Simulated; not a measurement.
## Electronic structure of MoSeS in real space

Input

```
crystal:
  lattice:
    - [3.236473435, 0.0, 0.0]
    - [-1.6182367175, 2.8673341823, 0.0]
    - [0.0, 0.0, 12.7674003528]
  atoms:
    - { symbol: Mo, position: [0.332495349, 0.664990698, 0.0507749074] }
    - { symbol: Mo, position: [0.6672249296, 0.3344498591, 0.5510935827] }
    - { symbol: Se, position: [0.3352786101, 0.6705572202, 0.6817786079] }
    - { symbol: Se, position: [0.3352783044, 0.6705566088, 0.4204053064] }
    - { symbol: S, position: [0.6648610883, 0.3297221765, -0.0687365924] }
    - { symbol: S, position: [0.6648617187, 0.3297234374, 0.1702881881] }
kpoints:
  mp_grid: { grid: [6, 6, 2] }
  band_path:
    path:
      - [0.0, 0.0, 0.0]
      - [0.5, 0.0, 0.0]
      - [0.3333333333, 0.3333333333, 0.0]
      - [0.0, 0.0, 0.5]
      - [0.5, 0.0, 0.5]
      - [0.3333333333, 0.3333333333, 0.5]
      - [0.325521, 0.335937, -0.023437]
    npoints: 1
hamiltonian:
  xc: hse06
scf:
  occupations: { method: fixed }
  n_extra_bands: 5
output:
  forces: true
  stress: true
  eigenvalues: true
  write_density: true
  write_potential: true
  elf: true
  volumetric_format: npy
```

Launched as:

```sh
dft run input.yaml --threads 4 --pin off --max-ram 4608MiB --backend cpu --events-out ev --progress --plain --runs-dir out
```

Below, planes, directions and counts refer to the conventional cell (a = 12.77 Å, b = 3.24 Å, c = 5.73 Å, α = 90.00°, β = 90.00°, γ = 90.00°).

Space group Amm2 (the run itself found Cm); a cell that goes back to a database of computed crystals (as listed there, or changed since), not necessarily the ambient phase; started from the database structure prototype, which need not be the ambient phase; changed on purpose from its base cell (uniaxial y strain +2.3%); not relaxed (largest force 0.4 eV/Å); computed pressure about −4 GPa in this cell; computed without spin polarisation.

Level of theory: DFT, HSE06, plane waves, PAW.

In a PAW calculation such maps are meaningful between the atoms, not at the nuclei.

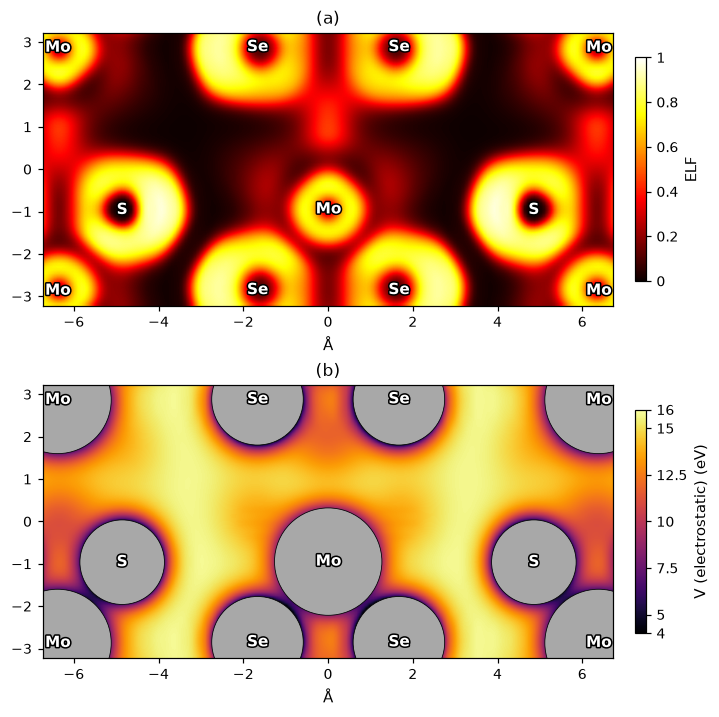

Figure 1. (a) ELF; (b) electrostatic potential (local pseudopotential plus Hartree) felt by an electron on the (010) plane of the conventional cell. Grey discs cover the atomic cores in the potential map.

Q: Interpret the plot.

A: Atoms in the plane: Mo, Se and S. Mo–S (2.44 Å): the ELF peaks at about 0.85 in the valence shell of S, 0.8 Å from its nucleus, and is about 0.50 at the midpoint. Mo–Se (2.53 Å): the ELF is about 0.50 at the midpoint. The features right at Mo lie inside the PAW spheres, where the map follows smoothed inner orbitals and isn't to be read closely. Outside the cores the potential energy rises away from the atoms and is highest about 2.0 Å from the nearest atoms; its zero is arbitrary.

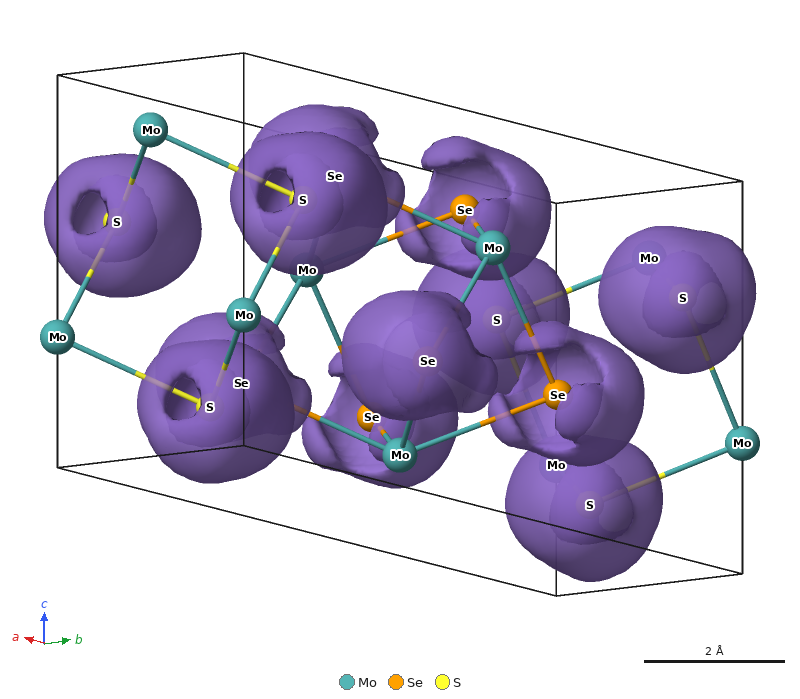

Figure 2. Isosurface of the electron localisation function at 0.75 (purple), seen at an oblique angle. Core shells and regions of very low density are left out. Sticks mark near contacts.

Q: What do the ELF domains correspond to?

A: The ELF exceeds this value in four regions wrapped around S (the valence shell of each) and four regions wrapped around Se (the valence shell of each), counted in one cell of 12 atoms. Regions shared between cells count once.


Mo–S (2.42 Å): the ELF peaks at about 0.85 in the valence shell of S, 0.8 Å from its nucleus, and is about 0.50 at the midpoint. Mo–Se (2.52 Å): the ELF is about 0.50 at the midpoint.

Q: Does the calculation make it a metal, or give it a gap?

A: It is gapped, with a Kohn–Sham gap of 0.77 eV at the computed k-points, an upper bound to the gap of this method.

Cost: the HSE06 single point behind this (6 atoms in its input) needed 2.2 min on 4 threads of Arm Neoverse V2, with a peak memory of 3.3 GiB. The host was shared, so the time is rough. The program was a development build.
